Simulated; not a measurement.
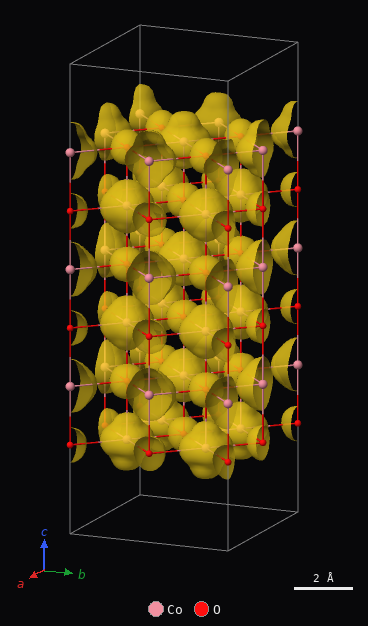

Figure 1: CoO (slab). Isosurfaces of the magnetisation density (up minus down) at +0.1 (yellow) and −0.1 e/Å³ (cyan), seen slightly off an axis. Sticks mark near contacts.

The SCF solution may not be the lowest one; the program warned that another magnetic order may lie lower; spin-polarised.

Level of theory: DFT PBE, scalar-relativistic, plane waves, PAW.

```yaml
crystal:
  lattice:
    - [3.01600, 0.00000, 0.00000]
    - [0.00000, 3.01600, 0.00000]
    - [0.00000, 0.00000, 25.53625]
  atoms:
    - { symbol: Co, position: [0.50000, 0.50000, 0.29370] }
    - { symbol: O, position: [0.00000, 0.00000, 0.29370] }
    - { symbol: Co, position: [0.00000, 0.00000, 0.37622] }
    - { symbol: O, position: [0.50000, 0.50000, 0.37622] }
    - { symbol: Co, position: [0.50000, 0.50000, 0.45874] }
    - { symbol: O, position: [0.00000, 0.00000, 0.45874] }
    - { symbol: Co, position: [0.00000, 0.00000, 0.54126] }
    - { symbol: O, position: [0.50000, 0.50000, 0.54126] }
    - { symbol: Co, position: [0.50000, 0.50000, 0.62378] }
    - { symbol: O, position: [0.00000, 0.00000, 0.62378] }
    - { symbol: Co, position: [0.00000, 0.00000, 0.70630] }
    - { symbol: O, position: [0.50000, 0.50000, 0.70630] }
```

Question: Where is the spin, and how is it ordered?

Answer: The largest spin moments sit on Co: +2.5 μB (×6) in one cell of 12 atoms, with smaller moments on other sites: O (up to +0.35 μB): parallel moments (a ferromagnetic arrangement) in this solution. The cell of the calculation (12 atoms) carries 17.8 μB of net spin moment. Only one sign reaches the isovalue.

The PBE single point behind this (12 atoms in its input) needed 4.2 min (wall time) on 2 threads of Intel Xeon Platinum 8259CL (Skylake/Cascade Lake), with a peak memory of 3.6 GiB. Launch command: `dft run input.yaml --threads 2 --pin off --max-ram 5120MiB --backend cpu --events-out ev --progress --plain --runs-dir out`. The host was shared with other jobs. The program was a development build.
